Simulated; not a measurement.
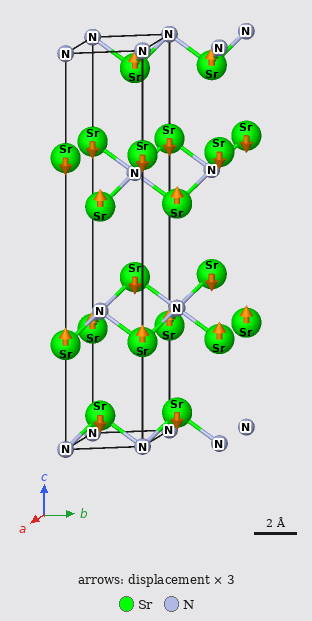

A symmetric starting cell of Sr2N. The orange arrows show how the atoms are displaced (without the part that the change of the cell carries along), magnified 3 times. Besides, the cell is strained by −5.1 % along c and +3.9 % across it (volume +2.5 %). Style: ball-and-stick. Shown: the conventional cell (3 times the calculation's cell), repeated 1 × 2 × 1 with one cell outlined, slightly off an axis. Lengths and directions refer to the drawn axes.

Method: DFT PBEsol, scalar-relativistic, plane waves, PAW. (plane-wave cutoff 420 eV; k-point mesh 15 × 15 × 15; occupations gaussian; smearing width 0.1 eV; no spin polarisation)

**Describe the displacements and the computed response.**

The Sr atoms are displaced by 0.29 Å relative to the cell. No relaxation follows. The starting cell wasn't computed here and needn't be at equilibrium, so the pressure needn't be due to the change alone. The pressure is 7.8 GPa (not all of it need come from the change, since the unchanged cell can be under pressure at this level too). The principal stresses (compression positive) are 10.8 GPa along c and 6.3 GPa across it. The largest forces, 2.9 eV/Å, act on 2 Sr atoms of the calculation's cell. The forces point straight back along the displacements (cosine −1.00). Near-neighbour distances before and after: N–Sr 2.563 → 2.469 Å. The space group stays R-3m (No. 166).

Run time: the PBEsol single point behind this (3 atoms in its input) needed 66 s of wall time on one thread (processor not recorded). Command: `dft run input.yaml --threads 1 --pin off --max-ram 1331MiB --backend cpu --events-out ev --progress --plain --runs-dir out`. The program was a development build.
